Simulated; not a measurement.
## Geometry relaxation of Al₂Ru (part 3 of 3)

The same run, continued: Al₂Ru (slab, 12 atoms in the cell); DFT PBEsol, scalar-relativistic, plane waves, PAW, no spin polarisation; cutoff 420 eV, 12×8×1 k-mesh, Gaussian smearing of 0.1 eV. The structure derives from a Materials Project entry. It belongs to a series of runs on one base structure; here: (1 0 1) slab, atoms relaxed.

Output, continued:
```
  k-point 0: bands = ["-68.2530", "-68.2297", "-68.0163", "-67.3321", "-38.3764", "-38.3077", "-38.2953", "-38.2872", "-38.2522", "-38.2350", "-38.1375", "-38.0459", "-37.9997", "-37.5276", "-37.3515", "-37.3038", "-6.4175", "-5.6535", "-4.5097", "-3.0159", "-1.8904", "-1.0323", "-0.8894", "-0.2503", "-0.0574", "0.5214", "0.5559", "0.8558", "0.9542", "1.3090", "1.5893", "1.8969", "1.9749", "2.0220", "2.2994", "2.3941", "2.5863", "2.7351", "2.8192", "2.8966", "2.9919", "3.4240", "3.6642", "3.9081", "4.2293", "4.3346", "5.2314", "5.5390", "6.4981", "6.8564", "7.3104", "7.6616", "7.9047", "8.2241", "8.4914", "8.7057"]
  k-point 1: bands = ["-68.2530", "-68.2297", "-68.0163", "-67.3321", "-38.3764", "-38.3077", "-38.2953", "-38.2873", "-38.2522", "-38.2352", "-38.1375", "-38.0459", "-37.9999", "-37.5276", "-37.3517", "-37.3038", "-6.2942", "-5.5353", "-4.4018", "-2.9542", "-1.8525", "-1.5365", "-0.9898", "-0.4309", "-0.1792", "0.4035", "0.5399", "0.6870", "1.1705", "1.4148", "1.6226", "1.8887", "1.8996", "2.1474", "2.3406", "2.4038", "2.5316", "2.6018", "2.8394", "2.9956", "3.0177", "3.3815", "3.6755", "3.9128", "4.2471", "4.3671", "5.0414", "5.4252", "6.5164", "7.0005", "7.3369", "7.7301", "8.0132", "8.1389", "8.5053", "8.7527"]
  k-point 2: bands = ["-68.2530", "-68.2297", "-68.0163", "-67.3321", "-38.3764", "-38.3078", "-38.2953", "-38.2877", "-38.2524", "-38.2355", "-38.1376", "-38.0459", "-38.0002", "-37.5275", "-37.3522", "-37.3038", "-5.9310", "-5.1899", "-4.0959", "-2.8403", "-2.4194", "-1.9308", "-1.4511", "-0.7697", "-0.5514", "0.2936", "0.4748", "0.7772", "1.2008", "1.5204", "1.7425", "1.9031", "1.9222", "2.1705", "2.4078", "2.4401", "2.4562", "2.6607", "2.8848", "3.0046", "3.0202", "3.1240", "3.6992", "3.8778", "3.9270", "4.3675", "4.7554", "5.2754", "6.6276", "7.2382", "7.7018", "7.7902", "8.2707", "8.4823", "8.5470", "8.7777"]
  k-point 49: bands = ["-68.2442", "-68.2209", "-68.0076", "-67.3236", "-38.4410", "-38.4262", "-38.3618", "-38.2744", "-38.2389", "-38.2224", "-38.1768", "-38.1241", "-37.9871", "-37.5155", "-37.4314", "-37.3396", "-2.6499", "-2.3824", "-2.2644", "-1.9347", "-1.7289", "-1.5941", "-1.1086", "-0.1497", "-0.1327", "-0.0220", "0.5011", "0.6994", "0.8684", "0.9515", "1.3534", "1.4671", "1.5988", "1.7766", "1.9796", "2.2167", "2.5086", "2.6597", "2.9550", "3.1704", "3.4058", "3.5269", "3.7144", "4.0258", "4.3443", "4.8312", "4.9864", "5.3891", "5.4850", "5.8921", "6.1761", "6.4933", "7.1741", "7.3595", "7.5442", "8.0435"]
--- Relaxed structure (6 steps of the walk, 6 accepted, 0 SCFs on fresh bases) ---
  F+E_penalty+E_count = -27465.03821758 eV   max|allowed force component| = 1.350e-2 eV/Å
  atoms:
    - { symbol: Al, position: [0.7076981757492373, 0.4152833549565915, 0.29516730655810847] }
    - { symbol: Al, position: [0.42360896833336065, 0.8472832265923338, 0.3244031684642192] }
    - { symbol: Ru, position: [0.11076851224773127, 0.22152173687391066, 0.36754965996468053] }
    - { symbol: Al, position: [0.8182547703613063, 0.6365512196658125, 0.4045472239075323] }
    - { symbol: Al, position: [0.5386057470388392, 0.0772062723230521, 0.44322475782158643] }
    - { symbol: Ru, position: [0.2408250909030621, 0.4817560413911173, 0.4797125402436908] }
    - { symbol: Al, position: [0.939577623661213, 0.879140777434046, 0.5210963402213692] }
    - { symbol: Al, position: [0.6624600686730823, 0.3248919976427406, 0.5556709130123155] }
    - { symbol: Ru, position: [0.35921461378681735, 0.7182595983274782, 0.5938400303733905] }
    - { symbol: Al, position: [0.06243866619495256, 0.12456943512627518, 0.6328127416577519] }
    - { symbol: Al, position: [0.7815179012085978, 0.5637050977398859, 0.6753682396604256] }
    - { symbol: Ru, position: [0.4943264405417998, 0.9884243993267555, 0.7014222680149288] }
```

Trajectory as extended XYZ (Å, eV, eV/Å), 6 frames, from step=1 to step=6:
```
12
Lattice="3.1214 0.0000 0.0000 -1.5607 4.4914 0.0000 0.0000 0.0000 25.7096" Properties=species:S:1:pos:R:3:forces:R:3 step=1 energy=-27464.67438
Al    1.5607    1.7987    7.5000    0.0005   0.3059   0.0387
Al    0.0000    3.7773    8.4312   -0.0004  -0.0056  -0.2769
Ru    0.0000    1.0846    9.4290    0.0001  -0.4943   0.1623
Al    1.5607    2.8833   10.4269   -0.0003  -0.0459   0.0084
Al    1.5607    0.3705   11.3580    0.0004   0.1476  -0.0115
Ru    0.0000    2.1692   12.3559   -0.0001   0.0222  -0.0506
Al    1.5607    3.9679   13.3537   -0.0001  -0.0587   0.1794
Al    1.5607    1.4551   14.2849    0.0003   0.0786   0.0838
Ru    0.0000    3.2538   15.2827   -0.0002   0.0030  -0.2988
Al    0.0000    0.5611   16.2806   -0.0005  -0.3500   0.9278
Al    1.5607    2.5397   17.2118    0.0019   0.0316   1.3565
Ru    0.0000    4.3384   18.2096   -0.0015   0.3657  -2.1189
12
Lattice="3.1214 0.0000 0.0000 -1.5607 4.4914 0.0000 0.0000 0.0000 25.7096" Properties=species:S:1:pos:R:3:forces:R:3 step=2 energy=-27464.98654
Al    1.5607    1.8225    7.5130    0.0002   0.1328   0.1264
Al    0.0000    3.7738    8.3999    0.0000   0.0458  -0.1335
Ru    0.0000    1.0432    9.4386    0.0007  -0.2392  -0.0278
Al    1.5607    2.8697   10.4208   -0.0003   0.0157   0.0522
Al    1.5607    0.3703   11.3699    0.0001  -0.0019   0.1375
Ru    0.0000    2.1711   12.3607   -0.0012  -0.0179  -0.2118
Al    1.5607    3.9630   13.3799    0.0003  -0.0700   0.2586
Al    1.5607    1.4576   14.3004   -0.0007   0.1470   0.1118
Ru    0.0000    3.2424   15.3063    0.0008  -0.1367  -0.6769
Al    0.0000    0.5596   16.2928    0.0016   0.0312  -0.1685
Al    1.5608    2.5315   17.3188   -0.0033  -0.1507   0.2087
Ru   -0.0001    4.3952   18.0232    0.0018   0.2442   0.3242
12
Lattice="3.1214 0.0000 0.0000 -1.5607 4.4914 0.0000 0.0000 0.0000 25.7096" Properties=species:S:1:pos:R:3:forces:R:3 step=3 energy=-27465.02693
Al    1.5608    1.8320    7.5376    0.0001   0.0366   0.1132
Al    0.0000    3.7715    8.3802   -0.0001   0.0648  -0.0740
Ru    0.0001    1.0100    9.4444    0.0003  -0.1088  -0.0903
Al    1.5606    2.8538   10.4125    0.0000   0.0377   0.0209
Al    1.5607    0.3540   11.3816    0.0000  -0.0252   0.0702
Ru   -0.0001    2.1633   12.3440   -0.0008  -0.0065  -0.0995
Al    1.5607    3.9551   13.3850    0.0001  -0.0023   0.1063
Al    1.5606    1.4607   14.2948   -0.0006   0.0135   0.0411
Ru    0.0000    3.2382   15.2719    0.0009   0.0026  -0.0819
Al    0.0001    0.5681   16.2886    0.0014   0.0380  -0.1660
Al    1.5606    2.5523   17.3467   -0.0044  -0.1013   0.0705
Ru    0.0000    4.4407   18.0370    0.0031   0.0513   0.0907
12
Lattice="3.1214 0.0000 0.0000 -1.5607 4.4914 0.0000 0.0000 0.0000 25.7096" Properties=species:S:1:pos:R:3:forces:R:3 step=4 energy=-27465.03554
Al    1.5609    1.8616    7.6123    0.0005   0.1176  -0.0931
Al    0.0001    3.8158    8.3291   -0.0006  -0.1176  -0.0079
Ru    0.0001    0.9892    9.4501   -0.0004   0.0176   0.0984
Al    1.5607    2.8621   10.3928    0.0002   0.0229   0.0093
Al    1.5607    0.3504   11.4020    0.0001  -0.0241  -0.0257
Ru   -0.0002    2.1726   12.3273   -0.0001  -0.0408   0.0484
Al    1.5607    3.9478   13.4026    0.0002   0.0130  -0.0327
Al    1.5607    1.4603   14.2817   -0.0002  -0.0214   0.0028
Ru    0.0002    3.2192   15.2687   -0.0004   0.0206  -0.0253
Al    0.0003    0.5521   16.2636    0.0001   0.0472   0.0239
Al    1.5598    2.5303   17.3633   -0.0020  -0.0320   0.0018
Ru    0.0001    4.4382   18.0307    0.0026  -0.0031   0.0000
12
Lattice="3.1214 0.0000 0.0000 -1.5607 4.4914 0.0000 0.0000 0.0000 25.7096" Properties=species:S:1:pos:R:3:forces:R:3 step=5 energy=-27465.03822
Al    1.5609    1.8652    7.5886   -0.0001   0.0114   0.0000
Al   -0.0001    3.8055    8.3403    0.0001  -0.0050   0.0072
Ru    0.0000    0.9949    9.4496    0.0001  -0.0130   0.0031
Al    1.5606    2.8590   10.4007   -0.0001   0.0060  -0.0135
Al    1.5607    0.3468   11.3951   -0.0001   0.0039   0.0012
Ru   -0.0002    2.1638   12.3332    0.0000   0.0010  -0.0081
Al    1.5607    3.9486   13.3972    0.0002   0.0020   0.0011
Al    1.5607    1.4592   14.2861   -0.0001  -0.0079   0.0066
Ru    0.0003    3.2260   15.2674   -0.0003   0.0026   0.0083
Al    0.0005    0.5595   16.2694   -0.0006  -0.0073  -0.0086
Al    1.5596    2.5318   17.3634    0.0001   0.0032  -0.0040
Ru    0.0004    4.4394   18.0333    0.0008   0.0029   0.0065
12
Lattice="3.1214 0.0000 0.0000 -1.5607 4.4914 0.0000 0.0000 0.0000 25.7096" Properties=species:S:1:pos:R:3:forces:R:3 step=6 energy=-27465.03822
Al    1.5609    1.8652    7.5886   -0.0001   0.0115   0.0000
Al   -0.0001    3.8055    8.3403    0.0001  -0.0050   0.0072
Ru    0.0000    0.9949    9.4496    0.0001  -0.0130   0.0032
Al    1.5606    2.8590   10.4007   -0.0001   0.0060  -0.0135
Al    1.5607    0.3468   11.3951   -0.0001   0.0039   0.0012
Ru   -0.0002    2.1638   12.3332    0.0000   0.0010  -0.0082
Al    1.5607    3.9486   13.3972    0.0002   0.0021   0.0011
Al    1.5607    1.4592   14.2861   -0.0001  -0.0079   0.0067
Ru    0.0003    3.2260   15.2674   -0.0003   0.0026   0.0084
Al    0.0005    0.5595   16.2694   -0.0006  -0.0073  -0.0086
Al    1.5596    2.5318   17.3634    0.0001   0.0033  -0.0039
Ru    0.0004    4.4394   18.0333    0.0008   0.0029   0.0065
```

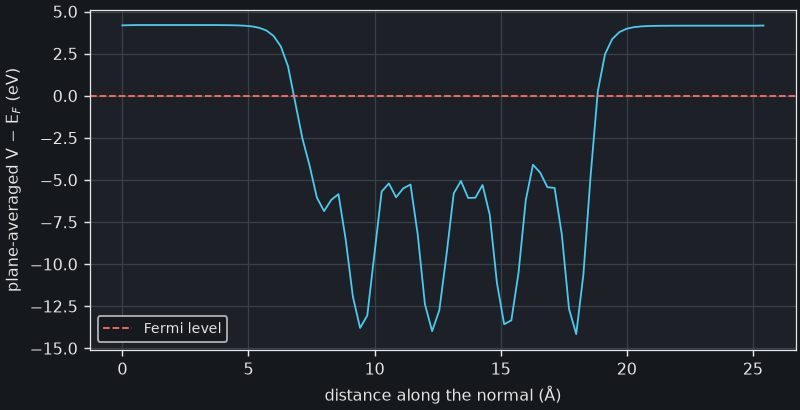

**Figure 1.** Plane average of the electrostatic potential energy of an electron across the cell, from the Fermi level. The vacuum level lies 4.16 eV above the Fermi level on the upper side and 4.20 eV on the lower.

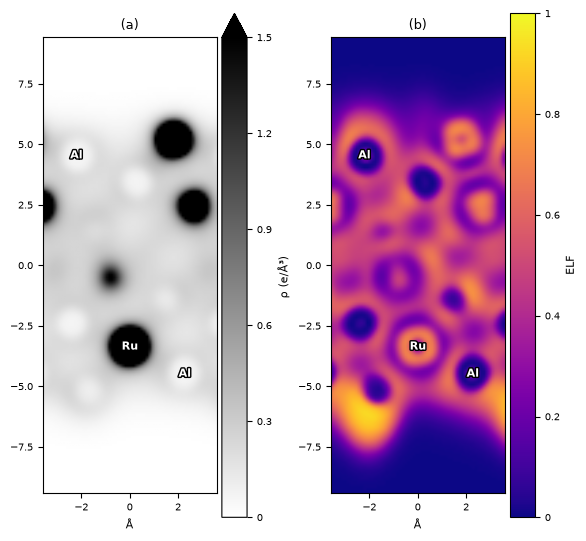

**Figure 2.** (a) valence pseudo-density; (b) ELF on the (110) plane of the calculation cell, a cut from vacuum to vacuum. Atoms in the plane: Al and Ru. Al–Ru (2.55 Å): ρ at the midpoint is about 0.39 e/Å³; the ELF is about 0.40 at the midpoint; no localised pair between them. The density dies away to nearly zero in the vacuum. The strong features right at Ru lie inside the PAW spheres (semicore, d or f shells) and say nothing about bonding. The fields are those of the smooth PAW valence density.

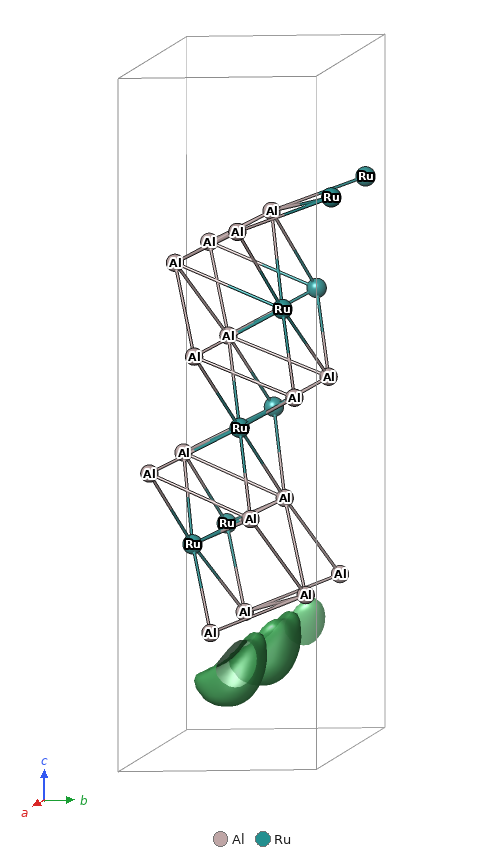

**Figure 3.** Isosurface of the electron localisation function at 0.8 (green), seen slightly off an axis. Only the valence region is drawn (cores and ρ < 0.01 e/Å³ removed). Sticks mark near contacts. Counts are for one cell; the picture repeats the cell along the surface. Along the contacts the grid gives the following. Al–Ru (2.43 Å): the ELF is about 0.45 at the midpoint (no localised pair between them). Al–Al (2.60 Å): the ELF peaks at about 0.70 between the atoms.

This output came from the following input.

Input file:
```yaml
crystal:
  lattice:
    - [3.1213577632, 0.0, 0.0]
    - [-1.5606788816, 4.4914239899, 0.0]
    - [0.0, 0.0, 25.7095965364]
  atoms:
    - { symbol: Al, position: [0.7002399782, 0.4004799563, 0.2917198638] }
    - { symbol: Al, position: [0.420502198, 0.8410043959, 0.3279392671] }
    - { symbol: Ru, position: [0.1207421761, 0.2414843522, 0.3667510756] }
    - { symbol: Al, position: [0.8209821543, 0.6419643085, 0.405562884] }
    - { symbol: Al, position: [0.5412443741, 0.0824887481, 0.4417822874] }
    - { symbol: Ru, position: [0.2414843522, 0.4829687044, 0.4805940958] }
    - { symbol: Al, position: [0.9417243304, 0.8834486607, 0.5194059042] }
    - { symbol: Al, position: [0.6619865502, 0.3239731003, 0.5556253076] }
    - { symbol: Ru, position: [0.3622265283, 0.7244530566, 0.594437116] }
    - { symbol: Al, position: [0.0624665065, 0.124933013, 0.6332489244] }
    - { symbol: Al, position: [0.7827287263, 0.5654574525, 0.6694683278] }
    - { symbol: Ru, position: [0.4829687044, 0.9659374089, 0.7082801362] }
basis:
  ecutwfc: 420
kpoints:
  mp_grid: { grid: [12, 8, 1] }
hamiltonian:
  xc: pbesol
scf:
  occupations: { method: gaussian, width: 0.1 }
output:
  forces: true
  eigenvalues: true
  write_density: true
  write_potential: true
  elf: true
  volumetric_format: npy
relax:
  adjacent_minimum: "off"
  f_tol: 0.02
  max_steps: 60
efield:
  axis: 3
  dipole_correction: true
  ramp_width: 0.04
```

Launched with:
```bash
dft run input.yaml --threads 1 --pin off --max-ram 2560MiB --backend cpu --events-out ev --progress --plain --runs-dir out
```

Results in brief:

```csv
quantity,value
outcome,converged
electrons treated,88
free energy,−27465.0382 eV
"work function, top face",4.16 eV
"work function, bottom face",4.20 eV
Fermi energy,4.124 eV
gap on the k-point mesh,none (metallic)
final volume,360.43 Å³
work function (upper face),4.16 eV
largest force (length of the vector) at the end,0.015 eV/Å
hardware,"1 thread of Oxide Virtual Turin-like (Zen 5), 32 GiB of memory available, shared host"
wall time,12 min
peak memory,1 GiB
```

The program warns: the k-point mesh lowers the symmetry that the run can use; the exchange-correlation potential is rough where the density is thin.
